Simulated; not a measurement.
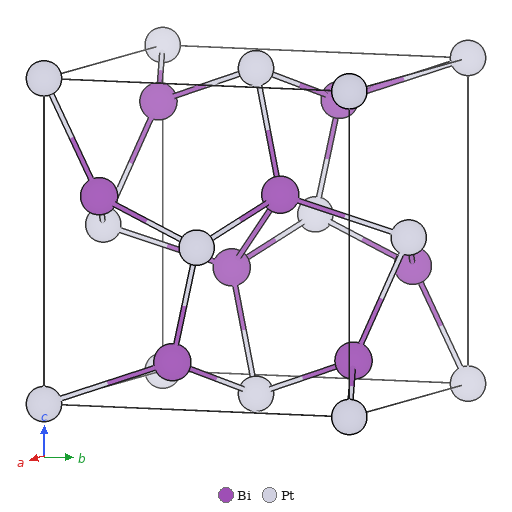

System: Bi₂Pt, space group Pa-3 (No. 205). The picture shows the conventional cell.

Input file:
```
crystal:
  lattice:
    - [6.7257453427, 0.0, 0.0]
    - [0.0, 6.7257453427, 0.0]
    - [0.0, 0.0, 6.7257453427]
  atoms:
    - { symbol: Bi, position: [0.369980834, 0.369980834, 0.369980834] }
    - { symbol: Bi, position: [0.130019166, 0.630019166, 0.869980834] }
    - { symbol: Bi, position: [0.869980834, 0.130019166, 0.630019166] }
    - { symbol: Bi, position: [0.630019166, 0.869980834, 0.130019166] }
    - { symbol: Bi, position: [0.630019166, 0.630019166, 0.630019166] }
    - { symbol: Bi, position: [0.869980834, 0.369980834, 0.130019166] }
    - { symbol: Bi, position: [0.130019166, 0.869980834, 0.369980834] }
    - { symbol: Bi, position: [0.369980834, 0.130019166, 0.869980834] }
    - { symbol: Pt, position: [0.0, 0.0, 0.0] }
    - { symbol: Pt, position: [0.5, 0.0, 0.5] }
    - { symbol: Pt, position: [0.5, 0.5, 0.0] }
    - { symbol: Pt, position: [0.0, 0.5, 0.5] }
basis:
  ecutwfc: 420
kpoints:
  mp_grid: { grid: [6, 6, 6] }
hamiltonian:
  xc: pbesol
scf:
  occupations: { method: fermi_dirac, width: 0.15 }
output:
  eigenvalues: true
phonons:
  method: dfpt
```

Launched with:
```bash
dft run input.yaml --threads 4 --pin off --max-ram 12288MiB --backend cpu --events-out ev --progress --plain --runs-dir out
```

Method: harmonic phonon frequencies at the zone centre with atoms at rest in the given cell, without the long-range term of polar modes, the three translations left out, imaginary frequencies are negative; plane waves with PAW datasets, Γ-centred k mesh. Level: PBEsol, no spin polarisation.

- wave cutoff: 420 eV
- k mesh: 6×6×6
- occupations: Fermi–Dirac
- smearing width: 0.15 eV
- pressure: 0 GPa
- phonon method: linear response

Describe the result: the zone-centre optical phonon frequencies (the three acoustic modes are left out).

No frequency is imaginary, so the structure is stable to these displacements (zone-boundary modes weren't tested here). The highest mode lies at 143.6 cm⁻¹. The optical modes lie at 40.3 (×3), 47.2, 58.8 (×2), 72.5 (×3), 87.6 (×2), 93.4 (×3), 106.4, 109.3, 112.6 (×3), 116.4 (×3), 121.6 (×3), 133.9 (×3), 143.0 (×3), 143.6 (×2) cm⁻¹.

```json
{"frequency (cm⁻¹)": "40.3"}
{"frequency (cm⁻¹)": "40.3"}
{"frequency (cm⁻¹)": "40.3"}
{"frequency (cm⁻¹)": "47.2"}
{"frequency (cm⁻¹)": "58.8"}
{"frequency (cm⁻¹)": "58.8"}
{"frequency (cm⁻¹)": "72.5"}
{"frequency (cm⁻¹)": "72.5"}
{"frequency (cm⁻¹)": "72.5"}
{"frequency (cm⁻¹)": "87.6"}
{"frequency (cm⁻¹)": "87.6"}
{"frequency (cm⁻¹)": "93.4"}
{"frequency (cm⁻¹)": "93.4"}
{"frequency (cm⁻¹)": "93.4"}
{"frequency (cm⁻¹)": "106.4"}
{"frequency (cm⁻¹)": "109.3"}
{"frequency (cm⁻¹)": "112.6"}
{"frequency (cm⁻¹)": "112.6"}
{"frequency (cm⁻¹)": "112.6"}
{"frequency (cm⁻¹)": "116.4"}
{"frequency (cm⁻¹)": "116.4"}
{"frequency (cm⁻¹)": "116.4"}
{"frequency (cm⁻¹)": "121.6"}
{"frequency (cm⁻¹)": "121.6"}
{"frequency (cm⁻¹)": "121.6"}
{"frequency (cm⁻¹)": "133.9"}
{"frequency (cm⁻¹)": "133.9"}
{"frequency (cm⁻¹)": "133.9"}
{"frequency (cm⁻¹)": "143.0"}
{"frequency (cm⁻¹)": "143.0"}
{"frequency (cm⁻¹)": "143.0"}
{"frequency (cm⁻¹)": "143.6"}
{"frequency (cm⁻¹)": "143.6"}
```

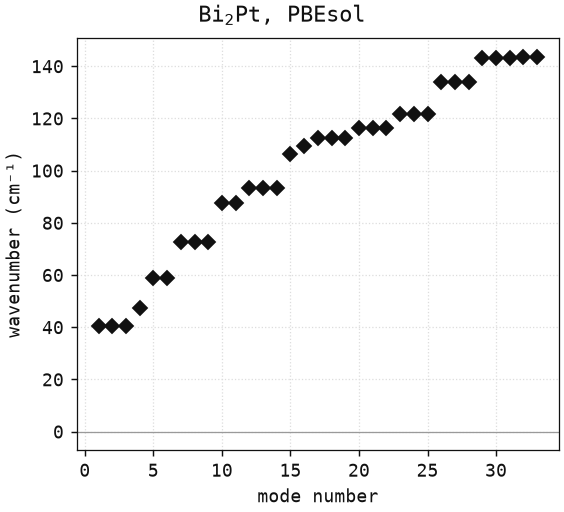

Caveats: metal sensitive to the k mesh.

The PBEsol phonon run behind this took 12 min of wall time on 4 threads of Arm Neoverse V2, with a peak memory of 8.2 GiB. The host was shared with other jobs. The program was a development build.
